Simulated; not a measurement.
## What a change does: single-point calculation on BaTiO3

System: BaTiO3 (P4mm, 5 atoms in the cell).
Method of run A: DFT, PBE, plane waves, PAW, no spin polarisation.

The structure derives from an entry of the Crystallography Open Database. The geometry comes from this level: r2SCAN (a point of a series of volumes). Text and figures count atoms from 1; the logs count them from 0 in places.

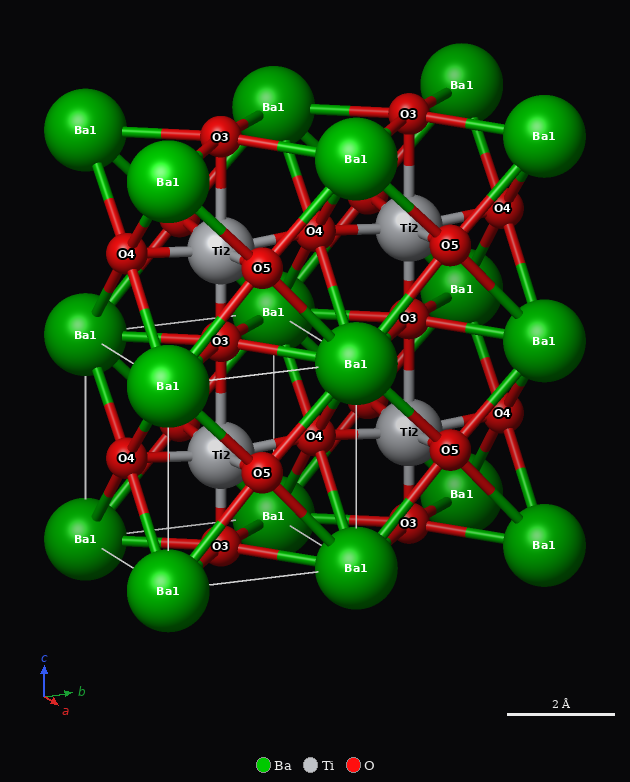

The structure (ball-and-stick view of the cell of the calculation, repeated 1 × 2 × 2, seen slightly off an axis; atoms are numbered from 1 in the order of the input).

### The input, run A
```yaml
crystal:
  lattice:
    - [3.863477979, 0.0, 0.0]
    - [0.0, 3.863477979, 0.0]
    - [0.0, 0.0, 3.9995075412]
  atoms:
    - { symbol: Ba, position: [0.0, 0.0, -0.0043576124] }
    - { symbol: Ti, position: [0.5, 0.5, 0.4775258072] }
    - { symbol: O, position: [0.5, 0.5, 0.0345450355] }
    - { symbol: O, position: [0.5, 0.0, 0.5176433849] }
    - { symbol: O, position: [0.0, 0.5, 0.5176433849] }
kpoints:
  mp_grid: { grid: [2, 2, 2] }
hamiltonian:
  xc: pbe
scf:
  occupations: { method: fermi_dirac, width: 0.02 }
  n_extra_bands: 5
output:
  forces: true
  stress: true
  eigenvalues: true
basis:
  ecutwfc: 260
```

Command:
```bash
dft run input.yaml --threads 2 --pin off --max-ram 3686MiB --backend cpu --events-out ev --progress --plain --runs-dir out
```

Hardware: 2 threads of Intel Xeon @ 2.50GHz (Skylake/Cascade Lake), 189 GiB of memory available, shared host.

### Output, shortened to warnings, some set-up lines, iterations and results (run A)
```
Warning: basis.ecutwfc = 260 eV is below the records' recommended 420 eV, and the density's cutoff is lower with it unless basis.ecutrho_ratio is high enough to keep the records' density cutoff: compare with a run at a higher cutoff
Basis set: ecut = 260 eV, 563 PW (Γ), exchange–correlation on 48×48×48 points (8 copies of the dense FFT grid, shifted against one another)
Symmetry: 8 space group operations
k-points: 6 of 8
Initial density: superposition of atomic densities (neutral atoms: chi_scale 0, normalization atom), corrected by the library's trained network
[...]
SCF iter   1: F=—  HF=-10153.841166 eV  |F-HF|=—  |Δ(HF+E_count)|=         —  Δρ=4.22e-2  dr2=2.84e-1  ethr=1.77e-3  ⟨swp⟩=6.2  Hψ=743  notcnv=0
SCF iter   2: F=—  HF=-10153.765100 eV  |F-HF|=—  |Δ(HF+E_count)|=   7.61e-2  Δρ=1.67e-2  dr2=3.04e-2  ethr=7.10e-4  ⟨swp⟩=2.0  Hψ=295  notcnv=0  defer=6
SCF iter   3: F=—  HF=-10153.774685 eV  |F-HF|=—  |Δ(HF+E_count)|=   9.58e-3  Δρ=4.84e-3  dr2=4.37e-3  ethr=7.61e-5  ⟨swp⟩=2.2  Hψ=277  notcnv=0  defer=6
SCF iter   4: F=—  HF=-10153.776044 eV  |F-HF|=—  |Δ(HF+E_count)|=   1.36e-3  Δρ=2.58e-4  dr2=1.13e-5  ethr=1.09e-5  ⟨swp⟩=2.0  Hψ=219  notcnv=0  defer=6
SCF iter   5: F=—  HF=-10153.773722 eV  |F-HF|=—  |Δ(HF+E_count)|=   2.32e-3  Δρ=4.75e-5  dr2=7.06e-7  ethr=2.82e-8  ⟨swp⟩=2.0  Hψ=258  notcnv=0  defer=6
SCF iter   6: F=-10153.773722 eV  HF=-10153.773722 eV  |F-HF|=1.47e-8  |Δ(HF+E_count)|=   3.25e-7  Δρ=9.02e-6  dr2=4.63e-8  ethr=2.50e-10  ⟨swp⟩=8.3  Hψ=668  notcnv=0
SCF 1 converged in 6 iterations: F = -10153.773722 eV  dr2 = 4.63e-8
SCF converged after 6 iterations
Free energy (F): -10153.773722 eV
Harris-Foulkes:  -10153.773722 eV  (|F-HF|=1.47e-8)
Internal energy: -10153.773722 eV  (E = F + TS)
E sigma→0 (E₀):  -10153.773722 eV
Fermi energy:    12.525717 eV
--- Per-component energies (eV) ---
  E_band       = -99.121954
  E_kinetic    = 1002.457466
  E_local      = -2025.316180  (includes V_loc(G=0)·N_el)
  E_nonlocal   = 187.090348
  E_hartree    = 801.055367
  E_xc         = -500.082263
  E_vxc        = -557.447349  (∫ρ·V_xc dr)
  E_paw        = -6741.273018  (= ΣΔE_a)
  E_vpaw       = -308.060757  (= ΣTr[D̂ρ^β])
  E_aug_tail   = 0.041489  (compensation charges beyond the density's cutoff)
  E_ewald      = -2877.746932
  E_smearing   = -0.000000  (= −TS)
  E_closure    = 0.000000  (closes the sum)
  Σ components = -10153.773722   (vs F -10153.773722, Δ=0.00e0)
--- Forces (eV/Å), atoms counted from 1 ---
  atom   1  Ba    -0.00000000     0.00000000     0.03600809
  atom   2  Ti     0.00000000     0.00000000    -1.12294703
  atom   3  O     -0.00000000     0.00000000    -0.39913672
  atom   4  O      0.00000000     0.00000000     0.74298155
  atom   5  O      0.00000000     0.00000000     0.74298155
  max |Σ_I F_I| component: 1.13e-4 eV/Å
--- Stress (GPa, compression-positive) ---
       19.267199       0.000000       0.000000
        0.000000      19.267199       0.000000
        0.000000       0.000000      22.781548
  P = ⅓ Tr σ = 20.4386 GPa (204.386 kbar)
```

For run B the input was changed thus:
```diff
-    - [3.863477979, 0.0, 0.0]
-    - [0.0, 3.863477979, 0.0]
-    - [0.0, 0.0, 3.9995075412]
+    - [4.0246391285, 0.0, 0.0]
+    - [0.0, 4.0246391285, 0.0]
+    - [0.0, 0.0, 4.1663430288]
```

How does run B compare with run A?

With the same functional and potentials, run B lies 82.5 meV per atom lower. The gap on the mesh goes from 1.94 to 1.58 eV. The pressure goes from 20.44 to −5.59 GPa. The largest force goes from 1.123 to 2.643 eV/Å. The volume per atom goes from 11.94 to 13.50 Å³. The SCF takes 7 iterations against 6. The plane waves at Γ go from 563 to 643.

### Output, shortened to warnings, some set-up lines, iterations and results (run B)
```
Warning: basis.ecutwfc = 260 eV is below the records' recommended 420 eV, and the density's cutoff is lower with it unless basis.ecutrho_ratio is high enough to keep the records' density cutoff: compare with a run at a higher cutoff
Basis set: ecut = 260 eV, 643 PW (Γ), exchange–correlation on 48×48×48 points (8 copies of the dense FFT grid, shifted against one another)
Symmetry: 8 space group operations
k-points: 6 of 8
Initial density: superposition of atomic densities (neutral atoms: chi_scale 0, normalization atom), corrected by the library's trained network
[...]
SCF iter   1: F=—  HF=-10154.262144 eV  |F-HF|=—  |Δ(HF+E_count)|=         —  Δρ=4.05e-2  dr2=3.10e-1  ethr=1.77e-3  ⟨swp⟩=6.0  Hψ=728  notcnv=0
SCF iter   2: F=—  HF=-10154.175798 eV  |F-HF|=—  |Δ(HF+E_count)|=   8.63e-2  Δρ=1.54e-2  dr2=3.00e-2  ethr=7.75e-4  ⟨swp⟩=2.0  Hψ=299  notcnv=0  defer=6
SCF iter   3: F=—  HF=-10154.186342 eV  |F-HF|=—  |Δ(HF+E_count)|=   1.05e-2  Δρ=4.99e-3  dr2=5.31e-3  ethr=7.50e-5  ⟨swp⟩=2.0  Hψ=222  notcnv=0  defer=6
SCF iter   4: F=—  HF=-10154.188081 eV  |F-HF|=—  |Δ(HF+E_count)|=   1.74e-3  Δρ=2.53e-4  dr2=1.42e-5  ethr=1.33e-5  ⟨swp⟩=2.0  Hψ=228  notcnv=0  defer=6
SCF iter   5: F=—  HF=-10154.186186 eV  |F-HF|=—  |Δ(HF+E_count)|=   1.90e-3  Δρ=4.84e-5  dr2=1.65e-6  ethr=3.55e-8  ⟨swp⟩=2.0  Hψ=261  notcnv=0  defer=6
SCF iter   6: F=—  HF=-10154.186186 eV  |F-HF|=—  |Δ(HF+E_count)|=   1.23e-7  Δρ=1.15e-5  dr2=1.18e-7  ethr=4.14e-9  ⟨swp⟩=2.7  Hψ=211  notcnv=0  defer=6
SCF iter   7: F=-10154.186186 eV  HF=-10154.186186 eV  |F-HF|=3.24e-10  |Δ(HF+E_count)|=   3.11e-8  Δρ=3.15e-6  dr2=5.69e-9  ethr=2.50e-10  ⟨swp⟩=8.2  Hψ=570  notcnv=0
SCF 1 converged in 7 iterations: F = -10154.186186 eV  dr2 = 5.69e-9
SCF converged after 7 iterations
Free energy (F): -10154.186186 eV
Harris-Foulkes:  -10154.186186 eV  (|F-HF|=3.24e-10)
Internal energy: -10154.186186 eV  (E = F + TS)
E sigma→0 (E₀):  -10154.186186 eV
Fermi energy:    10.631585 eV
--- Per-component energies (eV) ---
  E_band       = -171.665625
  E_kinetic    = 987.906290
  E_local      = -2172.236297  (includes V_loc(G=0)·N_el)
  E_nonlocal   = 185.634824
  E_hartree    = 842.397375
  E_xc         = -496.245347
  E_vxc        = -552.183596  (∫ρ·V_xc dr)
  E_paw        = -6739.173190  (= ΣΔE_a)
  E_vpaw       = -305.623339  (= ΣTr[D̂ρ^β])
  E_aug_tail   = 0.041665  (compensation charges beyond the density's cutoff)
  E_ewald      = -2762.511506
  E_smearing   = -0.000000  (= −TS)
  E_closure    = -0.000000  (closes the sum)
  Σ components = -10154.186186   (vs F -10154.186186, Δ=0.00e0)
--- Forces (eV/Å), atoms counted from 1 ---
  atom   1  Ba     0.00000000     0.00000000    -0.13031518
  atom   2  Ti    -0.00000000     0.00000000    -2.64263711
  atom   3  O     -0.00000000     0.00000000     1.59506456
  atom   4  O      0.00000000     0.00000000     0.58884699
  atom   5  O      0.00000000     0.00000000     0.58884699
  max |Σ_I F_I| component: 1.94e-4 eV/Å
--- Stress (GPa, compression-positive) ---
       -6.875723       0.000000       0.000000
        0.000000      -6.875723       0.000000
        0.000000       0.000000      -3.021581
  P = ⅓ Tr σ = -5.5910 GPa (-55.910 kbar)
```

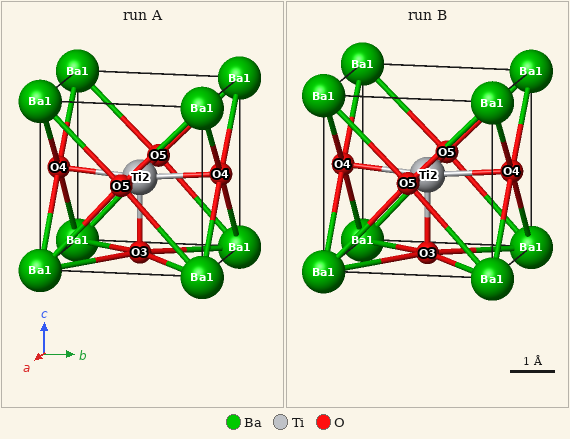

The two input geometries at one scale (ball-and-stick view of the cell of the calculation, seen slightly off an axis). The atoms keep their places relative to the cell (all moves are under 0.005 Å). Cell: a = b 3.863 → 4.025 Å (+4.2 %), c 4.000 → 4.166 Å (+4.2 %). Volume +13.0 %. Among the contacts that change: Ba1–O4 2.844 → 2.963 Å, Ba1–O3 2.736 → 2.850 Å, Ti2–O3 2.228 → 2.321 Å, Ti2–O4 1.938 → 2.019 Å.

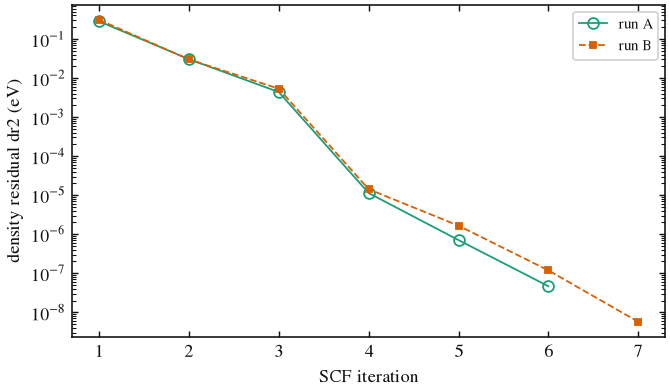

Convergence of the two runs: density residual dr2 against the SCF iteration. Run A takes 6 iterations in all, and run B takes 7.

### The two runs side by side

```tsv
quantity	run A	run B
outcome	converged	converged
free energy per atom (eV)	−2030.7547	−2030.8372
gap on the mesh (eV)	1.94	1.58
pressure (GPa)	20.44	−5.59
volume per atom (Å³)	11.94	13.50
largest force (eV/Å)	1.123	2.643
SCF iterations	6	7
irreducible k-points	6	6
plane waves at Γ	563	643
wall time (shared host)	2.2 s	2.2 s
```

For both runs: Warnings: the cutoff is below the recommended one. The k-point mesh may be coarse for a cell of this size, so the results may not be converged.
